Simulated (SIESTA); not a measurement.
**Energy of GeSe along an even scaling of the cell**

System: GeSe (2 atoms in the cell).
Method: Kohn-Sham DFT of a periodic cell, LDA, PseudoDojo 0.4 standard, converted to PSML, no spin polarisation (SIESTA 5.4.2).

The 7 runs differ only in the geometry, by an even scaling of the cell at fixed fractional positions. The structure derives from a Materials Project entry.

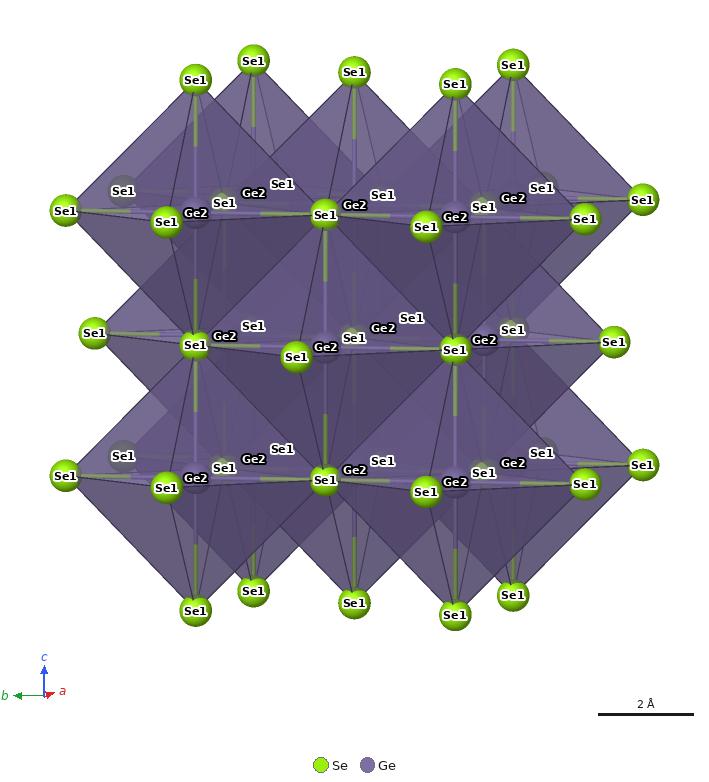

Figure 1. The structure of run 4 (polyhedral view of the cell 4 times as large as that of the calculation, set on its symmetry axes, seen at an oblique angle; polyhedra are completed across the faces of the cell; atoms are numbered from 1 in the order of the input). An atom can appear more than once, as a periodic image.

## Input of run 4
```
SystemName                      GeSe
SystemLabel                     GeSe
NumberOfSpecies                 2
NumberOfAtoms                   2
%block ChemicalSpeciesLabel
  1  34 Se
  2  32 Ge
%endblock ChemicalSpeciesLabel

LatticeConstant                 1.0 Ang
%block LatticeVectors
     0.0000000000     2.8084536552     2.8084536552
     2.8084536552     0.0000000000     2.8084536552
     2.8084536552     2.8084536552     0.0000000000
%endblock LatticeVectors
AtomicCoordinatesFormat         Fractional
%block AtomicCoordinatesAndAtomicSpecies
     0.5000000000     0.5000000000     0.5000000000  1  Se
     0.0000000000     0.0000000000     0.0000000000  2  Ge
%endblock AtomicCoordinatesAndAtomicSpecies

%block kgrid.MonkhorstPack
    8   0   0  0.0
    0   8   0  0.0
    0   0   8  0.0
%endblock kgrid.MonkhorstPack
XC.Functional                   LDA
XC.Authors                      PW92
PAO.BasisSize                   DZP
PAO.EnergyShift                 0.003 Ry
Mesh.Cutoff                     800 Ry
OccupationFunction              FD
ElectronicTemperature           0.05 eV
MaxSCFIterations                120
SCF.MustConverge                false
SCF.Mixer.Method                Pulay
SCF.Mixer.Weight                0.25
SCF.Mixer.History               8
SCF.DM.Tolerance                5.0e-05
SCF.H.Tolerance                 1.0e-03 eV
WriteForces                     true
Charge.Mulliken                 end
%block PAO.Basis
  Se 4
  n=4 0 2
    5.129 0.000
  n=4 1 2
    6.695 0.000
  n=3 2 2
    2.657 0.000
  n=4 2 1
    6.695
  Ge 4
  n=4 0 2
    5.960 0.000
  n=4 1 2
    8.098 0.000
  n=3 2 2
    3.189 0.000
  n=4 2 1
    8.098
%endblock PAO.Basis
```

Command:
```bash
siesta < GeSe.fdf > GeSe.out 2>&1
```

Run 5 differs from it as follows:
```diff
-     0.0000000000     2.8084536552     2.8084536552
-     2.8084536552     0.0000000000     2.8084536552
-     2.8084536552     2.8084536552     0.0000000000
+     0.0000000000     2.8270532281     2.8270532281
+     2.8270532281     0.0000000000     2.8270532281
+     2.8270532281     2.8270532281     0.0000000000
```

## Results, with one run withheld

```csv
run,volume per atom (Å³),"free energy per atom, from the lowest run given (meV)",pressure (GPa),gap on the mesh (eV)
1,20.822,7.32,2.97,0.28
2,21.265,1.51,1.33,0.21
3,21.708,0.00,−0.16,0.14
4,22.151,2.32,−1.49,0.08
5,22.594,?,?,?
6,23.037,17.05,−3.75,0.04
7,23.481,28.79,−4.76,0.10
```

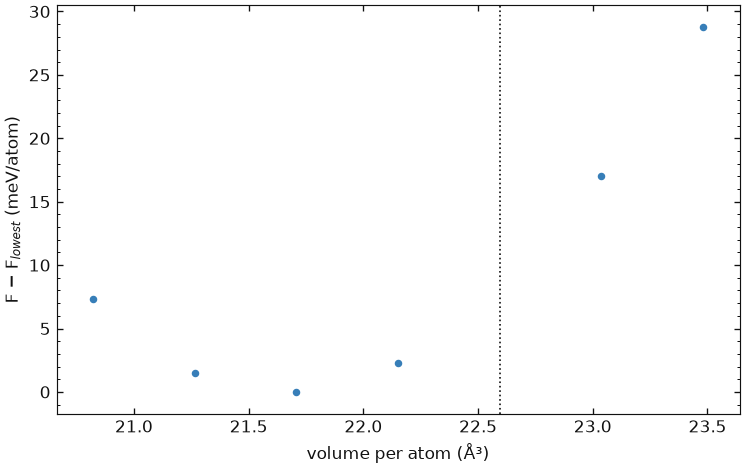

Figure 2. Free energy per atom of the runs given; the dotted line marks run 5.

Fit the runs given and predict run 5.

A cubic polynomial in V^(−2/3) (the Birch–Murnaghan form), fitted to the 6 runs given, misses them by at most 0.01 meV per atom. With x = V^(−2/3) − 0.12719 Å⁻², it reads F = 1.4442 − 1933.8 x + 6.3044e+05 x² + 5.4401e+05 x³ (meV per atom). At run 5 it gives 8.13 meV per atom, and the run itself gives 8.12. The slope of the fit gives a pressure −dF/dV of −2.68 GPa there, and the run prints −2.68 GPa. The fit has its minimum at 21.653 Å³ per atom, where V d²F/dV² gives 69 GPa: the bulk modulus at this level, since symmetry fixes the shape and the positions. The gap on the mesh lies between 0.01 eV (run 5) and 0.28 eV (run 1); run 5 has 0.01 eV. These are gaps of this functional on this mesh, which can miss the band edges; they aren't the measured gap.

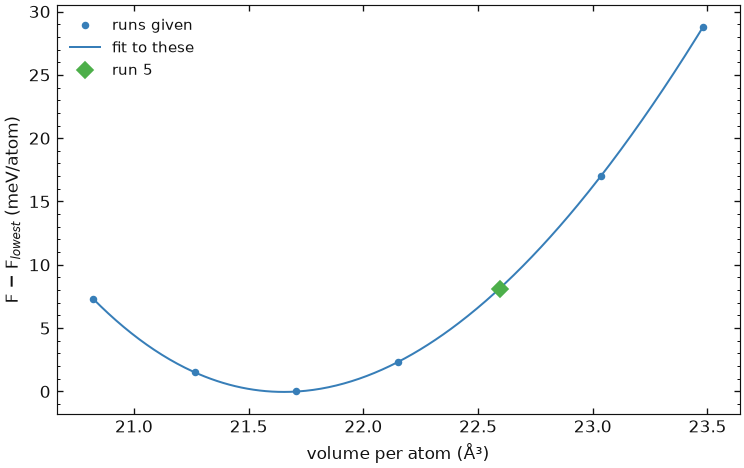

Figure 3. The fit and the withheld run.

## Some lines of the output (run 5)
```
[...]
outcell: Cell volume (Ang**3)        :     45.1889
stepf: Fermi-Dirac step function
siesta: Etot    =     -5725.175324
siesta: FreeEng =     -5725.176385
        iscf     Eharris(eV)        E_KS(eV)     FreeEng(eV)     dDmax    Ef(eV) dHmax(eV)
siesta: E_KS(eV) =            -5725.2799
siesta: E_KS - E_eggbox =     -5725.2799
siesta: Etot    =     -5725.279872
siesta: FreeEng =     -5725.280954
siesta:         Fermi =      -4.362985
siesta: Cell volume =         45.188919 Ang**3
    Orbital volume contribution        =           1.874172 eV
```

Notes: Points of doubt noted for this run: mulliken charges of long orbitals. With a small basis of atomic orbitals these values can differ much from converged plane-wave results.

Time and hardware: 7 timed runs behind this (LDA single point; inputs of 2 atoms) took 62 to 70 s of wall time each (median 67 s), on one thread of Intel Xeon Platinum 8259CL (Skylake/Cascade Lake). Launch command of the longest: `siesta GeSe.fdf > GeSe.out 2>&1`. The hosts were shared with other jobs, which can slow a run.
